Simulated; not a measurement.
**Run report: MnAs, geometry relaxation (part 2 of 2)**

Continued. System: MnAs (P6₃/mmc, 4 atoms in the cell). Method: DFT PBEsol, scalar-relativistic, plane waves, PAW, spin-polarised; cutoff 420 eV, 12×12×8 k-mesh, Gaussian smearing of 0.1 eV, collinear spins. The structure derives from an entry of the Crystallography Open Database. It belongs to a series of runs on one base structure; here: volume × 0.91, shape and atoms relaxed.

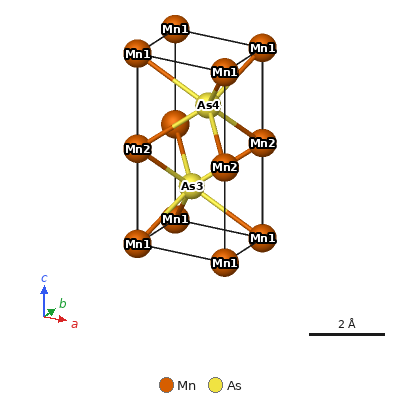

The geometry at step 3 of the log (ball-and-stick view of the cell of the calculation, seen slightly off an axis; atoms are numbered from 1 in the order of the input).

```
basis re-selected at this cell: Δ(F+E_penalty+E_count) = -6.414e-6 eV, ΔP = +0.000 GPa vs the last step (what re-selecting the basis moved, of the pressure what is left beyond the Pulay correction that the steps carried, after the strain that the cell walked since its last selection, with what the two solves' SCF thresholds leave and, on support functions, any second-order correction that the steps lacked; it is no measure of the basis error at this ecutwfc). This SCF's stress stands 1.23e-2 GPa from its target on what of the cell is left free (relax.cell.stress_tol is 1.00e-1 GPa) and its largest allowed force component is 2.83e-17 eV/Å (relax.f_tol is 1.00e-2 eV/Å): within both
an SCF from antiferromagnetic starting moments (-2.66, 2.66, 0.00, 0.00 Bohr magnetons, atom by atom) was not made, so that it is not known whether that order lies lower: the deck asks for what bars it, or types moments that do (magnetization.spin_polarized, in the input reference, names some of the keys), or the run goes by scf.lower_state_search: light, the default, which as a rule tries one only behind a close that has lost an order of both signs, or on which an open d or half-filled 4f shell of a PAW file has lost a moment that was set nearer to Hund's than to what is left; or, under a Hubbard U, one that names an f shell that the input leaves bare beside given moments, or a larger moment for a shell of low spin that is given one. standard, with a start from the atoms, tries one behind each close (in a relaxation, ahead of its steps or at their end). To set out from that order, type those moments (crystal.atoms[].spin; where shells were raised to Hund's moment, beside crystal.symmetry.detect: false) under scf.lower_state_search: light. The bands of the close that named these starting moments, or of the one ahead of a search that led to it (under cold or Methfessel-Paxton smearing those of the Gaussian ahead of it) read a cost of +18.99 meV for the turn to them, carried on from a small turn (+18.99 by the pairs of d shells alone)
SCF converged after 6 iterations
Magnetization: 3.8790 μB (31.9395 up, 28.0605 down)
Absolute magnetization: 4.2897 μB (∫|ρ↑−ρ↓|, with the PAW one-centre terms)
Spin contamination: 0.0809 ħ² per cell (⟨S²⟩ above its minimum at these occupations)
Per-site moments (μB) at R_I (Å): [(1.9020594070946137, 0.9817637083403963), (1.9020594070946142, 0.9817637083403962), (-0.058715254921678145, 0.9817637083403963), (-0.058715254921677965, 0.9817637083403962)]
Free energy (F): -17364.282135 eV
Harris-Foulkes:  -17364.282135 eV  (|F-HF|=6.18e-11)
Internal energy: -17364.266065 eV  (E = F + TS)
E sigma→0 (E₀):  -17364.274100 eV
Entropy (-TS):   -0.016069 eV (-4.017 meV/atom)
Fermi energy:    17.415950 eV
--- Per-component energies (eV) ---
  E_band       = -677.908010
  E_kinetic    = 835.248539
  E_local      = -6246.965061  (includes V_loc(G=0)·N_el)
  E_nonlocal   = -846.844151
  E_hartree    = 3090.000827
  E_xc         = -390.222138
  E_vxc        = -458.270460  (∫ρ·V_xc dr)
  E_paw        = -6131.376334  (= ΣΔE_a)
  E_vpaw       = -141.078106  (= ΣTr[D̂ρ^β])
  E_aug_tail   = -0.000005  (compensation charges beyond the density's cutoff)
  E_ewald      = -7676.379900
  E_core_change = 2.272158  (= ΣΔE_core)
  E_smearing   = -0.016069  (= −TS)
  E_closure    = 0.000000  (closes the sum)
  Σ components = -17364.282135   (vs F -17364.282135, Δ=0.00e0)
--- Forces (eV/Å), atoms counted from 1 ---
  atom   1  Mn    -0.00000000    -0.00000000    -0.00000000
  atom   2  Mn     0.00000000    -0.00000000     0.00000000
  atom   3  As    -0.00000000    -0.00000000     0.00000000
  atom   4  As     0.00000000     0.00000000    -0.00000000
  max |Σ_I F_I| component: 6.94e-18 eV/Å
--- Stress (GPa, compression-positive) ---
       11.663183       0.000000       0.000000
        0.000000      11.663183      -0.000000
        0.000000      -0.000000      11.681670
  P = ⅓ Tr σ = 11.6693 GPa (116.693 kbar)
--- Band table (eV; the first three rows and the last of 190) ---
  k-point 0 ↑: bands = ["-62.5999", "-62.5708", "-31.5637", "-31.5546", "-31.5546", "-31.5265", "-31.5265", "-31.3028", "-18.6029", "-18.6029", "-18.5846", "-18.5846", "-18.5838", "-18.5812", "-18.5723", "-18.5723", "-18.5668", "-18.5668", "2.6129", "6.2427", "9.7595", "12.7454", "12.7454", "13.7979", "14.6414", "14.6414", "15.0762", "15.0762", "16.3927", "16.3927", "18.3067", "18.4452", "18.4452", "19.7256", "21.7657", "21.8801", "21.8801", "25.0144", "25.0144", "25.8454"]
  k-point 1 ↑: bands = ["-62.5988", "-62.5719", "-31.5539", "-31.5536", "-31.5536", "-31.5276", "-31.5276", "-31.3128", "-18.6022", "-18.6022", "-18.5854", "-18.5854", "-18.5837", "-18.5813", "-18.5720", "-18.5720", "-18.5670", "-18.5670", "2.6940", "5.9252", "10.1712", "12.8080", "12.8080", "13.8255", "14.6853", "14.6853", "14.9469", "14.9469", "16.2246", "16.2246", "18.1531", "18.7271", "18.7271", "19.3460", "21.8164", "21.8164", "21.9438", "25.0562", "25.0562", "26.0958"]
  k-point 2 ↑: bands = ["-62.5956", "-62.5750", "-31.5505", "-31.5505", "-31.5306", "-31.5306", "-31.5259", "-31.3414", "-18.6002", "-18.6002", "-18.5874", "-18.5874", "-18.5834", "-18.5815", "-18.5714", "-18.5714", "-18.5676", "-18.5676", "2.9353", "5.2493", "11.1116", "12.9931", "12.9931", "13.8597", "14.5996", "14.5996", "14.8135", "14.8135", "15.9022", "15.9022", "17.7896", "18.4904", "19.3535", "19.3535", "21.6154", "21.6154", "22.4213", "25.1929", "25.1929", "26.0140"]
  k-point 94 ↓: bands = ["-60.4802", "-60.4802", "-29.5139", "-29.5139", "-29.4296", "-29.4296", "-29.4268", "-29.4268", "-18.6099", "-18.6099", "-18.6081", "-18.6081", "-18.5935", "-18.5935", "-18.5802", "-18.5802", "-18.5782", "-18.5782", "6.0182", "6.0182", "11.2282", "11.2282", "12.3237", "12.3237", "14.4655", "14.4655", "17.1397", "17.1397", "17.3262", "17.3262", "18.4086", "18.4086", "18.6945", "18.6945", "22.3658", "22.3658", "24.7854", "24.7854", "26.8317", "26.8317"]
--- Relaxed structure (3 steps of the walk, 3 accepted, 1 SCFs on fresh bases) ---
  F+E_penalty+E_count = -17364.28213486 eV   max|allowed force component| = 2.833e-17 eV/Å   (the final SCF, on the basis selected at the relaxed cell)
  cell:  # Å, volume = 53.7280 Å³
    - [3.4470466014622585, 2.880919160204183e-11, 2.093470627143607e-34]
    - [-1.7235233007560786, 2.985229924880725, -2.032752175006701e-34]
    - [3.151794813052811e-34, -1.7141340211339849e-34, 5.221261297671755]
  atoms:
    - { symbol: Mn, position: [-1.7484258898039812e-35, -1.7689064474995794e-35, -5.6904314451068906e-36] }
    - { symbol: Mn, position: [-3.751219124538437e-35, -1.9701090765816473e-35, 0.49999999999999994] }
    - { symbol: As, position: [0.33333333333333326, 0.6666666666666666, 0.24999999999999997] }
    - { symbol: As, position: [0.6666666666666667, 0.33333333333333326, 0.7499999999999999] }
--- Löwdin populations: 4 sites ---
  site symbol       q [e]    m [muB]
     0     Mn     14.5941     2.0547
     1     Mn     14.5941     2.0547
     2     As     15.2296    -0.1104
     3     As     15.2296    -0.1104
  spilling = 0.005874 (of n_electrons = 60.000000)
```

File populations.tsv
```
# site	symbol	l	j	q_up	q_dn
# orbitals = lowdin
# n_electrons = 60.000000
# spilling = 0.005874
0	Mn	0_3S	-	0.998783	0.998869
0	Mn	0_4S	-	0.252714	0.225158
0	Mn	1_3P	-	2.996212	2.995931
0	Mn	2_3D	-	4.076699	2.049777
1	Mn	0_3S	-	0.998783	0.998869
1	Mn	0_4S	-	0.252714	0.225158
1	Mn	1_3P	-	2.996212	2.995931
1	Mn	2_3D	-	4.076699	2.049777
2	As	0_4S	-	0.811004	0.806685
2	As	1_4P	-	1.749659	1.864785
2	As	2_3D	-	4.998972	4.998543
3	As	0_4S	-	0.811004	0.806685
3	As	1_4P	-	1.749659	1.864785
3	As	2_3D	-	4.998972	4.998543
```

Trajectory as extended XYZ (Å, eV, eV/Å), 4 frames, from step=1 to step=4
```
4
Lattice="3.4540 0.0000 0.0000 -1.7270 2.9913 0.0000 0.0000 0.0000 5.2002" Properties=species:S:1:pos:R:3:forces:R:3 step=1 energy=-17364.28168 pressure_GPa=11.78
Mn    0.0000    0.0000    0.0000    0.0000   0.0000   0.0000
Mn    0.0000    0.0000    2.6001    0.0000   0.0000   0.0000
As    0.0000    1.9942    1.3000    0.0000   0.0000   0.0000
As    1.7270    0.9971    3.9001    0.0000   0.0000   0.0000
4
Lattice="3.4504 0.0000 0.0000 -1.7252 2.9881 0.0000 0.0000 0.0000 5.2112" Properties=species:S:1:pos:R:3:forces:R:3 step=2 energy=-17364.28202 pressure_GPa=11.72
Mn    0.0000    0.0000    0.0000    0.0000   0.0000   0.0000
Mn    0.0000    0.0000    2.6056    0.0000   0.0000   0.0000
As    0.0000    1.9921    1.3028    0.0000   0.0000   0.0000
As    1.7252    0.9960    3.9084    0.0000   0.0000   0.0000
4
Lattice="3.4470 0.0000 0.0000 -1.7235 2.9852 0.0000 0.0000 0.0000 5.2213" Properties=species:S:1:pos:R:3:forces:R:3 step=3 energy=-17364.28213 pressure_GPa=11.67
Mn    0.0000    0.0000    0.0000    0.0000   0.0000   0.0000
Mn    0.0000    0.0000    2.6106    0.0000   0.0000   0.0000
As    0.0000    1.9902    1.3053    0.0000   0.0000   0.0000
As    1.7235    0.9951    3.9159    0.0000   0.0000   0.0000
4
Lattice="3.4470 0.0000 0.0000 -1.7235 2.9852 0.0000 0.0000 0.0000 5.2213" Properties=species:S:1:pos:R:3:forces:R:3 step=4 energy=-17364.28214 pressure_GPa=11.67
Mn    0.0000    0.0000    0.0000    0.0000   0.0000   0.0000
Mn    0.0000    0.0000    2.6106    0.0000   0.0000   0.0000
As    0.0000    1.9902    1.3053    0.0000   0.0000   0.0000
As    1.7235    0.9951    3.9159    0.0000   0.0000   0.0000
```

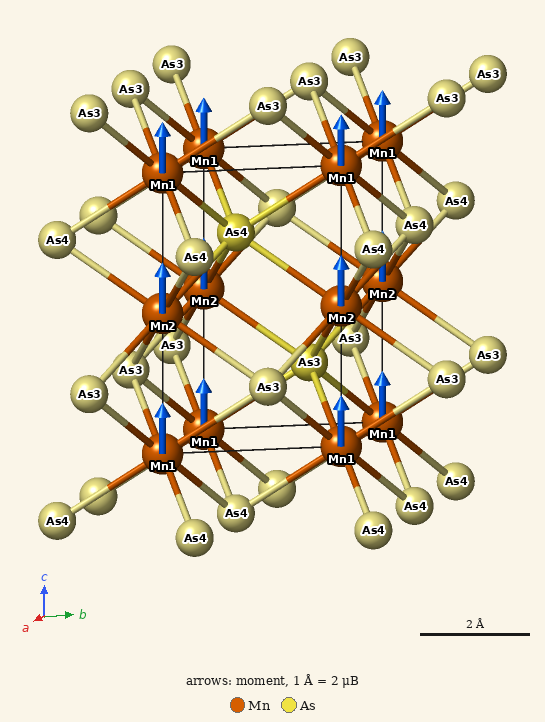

Magnetic moments of the sites as blue arrows (ball-and-stick view of the cell of the calculation, seen slightly off an axis; neighbours outside the cell are drawn fainter; atoms are numbered from 1 in the order of the input); small moments hardly show. The run is collinear, so the axis drawn is arbitrary. Site moments: Mn1, Mn2 (1.90 μB); As3, As4 (−0.06 μB). They are counted near the atoms and needn't add up to the moment of the cell.

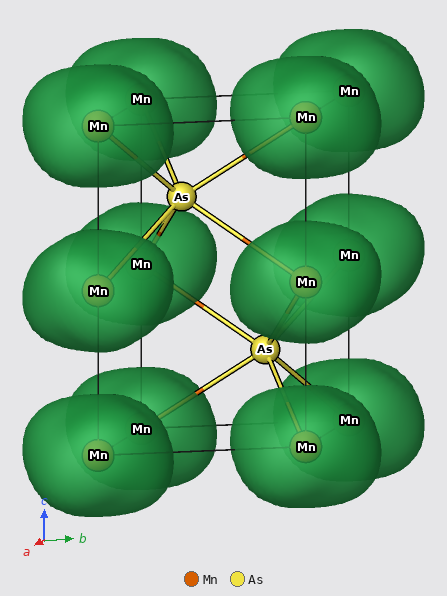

Isosurface of the magnetisation density (up minus down) at +0.04 e/Å³ (green), seen slightly off an axis. Sticks mark near contacts. The outline is the cell set on symmetry axes. The cell of the calculation (4 atoms) carries 3.9 μB net. In a PAW calculation such maps are meaningful between the atoms, not at the nuclei.

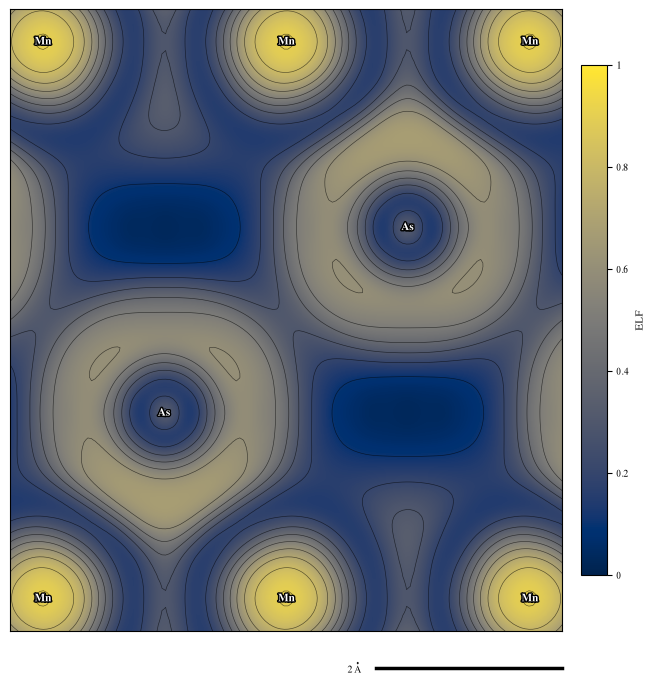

Electron localisation function on the (110) plane of the conventional cell. Atoms in the plane: Mn and As. Mn–As (2.38 Å): the ELF is about 0.45 at the midpoint; no shared pair; the contact is polar. The strong features right at Mn lie inside the PAW spheres (semicore, d or f shells) and say nothing about bonding.

The run was set up as follows.

Input file
```yaml
crystal:
  lattice:
    - [3.4540309463, 0.0, 0.0]
    - [-1.7270154732, 2.991278545, 0.0]
    - [0.0, 0.0, 5.2001669761]
  atoms:
    - { symbol: Mn, position: [0.0, 0.0, 0.0], spin: 2.66 }
    - { symbol: Mn, position: [0.0, 0.0, 0.5], spin: 2.66 }
    - { symbol: As, position: [0.3333333333, 0.6666666667, 0.25] }
    - { symbol: As, position: [0.6666666667, 0.3333333333, 0.75] }
basis:
  ecutwfc: 420
kpoints:
  mp_grid: { grid: [12, 12, 8] }
hamiltonian:
  xc: pbesol
scf:
  occupations: { method: gaussian, width: 0.1 }
output:
  forces: true
  stress: true
  eigenvalues: true
  populations: true
  write_density: true
  write_potential: true
  elf: true
  volumetric_format: npy
magnetization:
  spin_polarized: true
relax:
  adjacent_minimum: "off"
  f_tol: 0.01
  max_steps: 30
  cell: { stress_tol: 0.1, fix: [volume] }
```

Run as:
```bash
dft run input.yaml --threads 1 --pin off --max-ram 2560MiB --backend cpu --events-out ev --progress --plain --runs-dir out
```

Results in brief

```json
{"quantity": "outcome", "value": "converged"}
{"quantity": "space group (tolerance 0.01 Å)", "value": "P6₃/mmc (194)"}
{"quantity": "electrons treated", "value": "60"}
{"quantity": "free energy", "value": "−17364.2821 eV"}
{"quantity": "Fermi energy", "value": "17.416 eV"}
{"quantity": "gap on the k-point mesh", "value": "none (metallic)"}
{"quantity": "net moment of the cell", "value": "3.88 μB"}
{"quantity": "integrated absolute moment", "value": "4.29 μB"}
{"quantity": "pressure", "value": "11.67 GPa"}
{"quantity": "final volume", "value": "53.73 Å³"}
{"quantity": "largest force (length of the vector) at the end", "value": "under 0.001 eV/Å"}
{"quantity": "final cell", "value": "a = 3.447 Å, b = 3.447 Å, c = 5.221 Å, α = 90.00°, β = 90.00°, γ = 120.00°"}
{"quantity": "hardware", "value": "1 thread of Intel Xeon @ 2.50GHz (Skylake/Cascade Lake), 189 GiB of memory available, shared host"}
{"quantity": "wall time", "value": "4.1 min"}
{"quantity": "peak memory", "value": "0.63 GiB"}
```

Notes

The cell is under a pressure of 11.7 GPa at this level, so it is not at its volume of zero pressure.
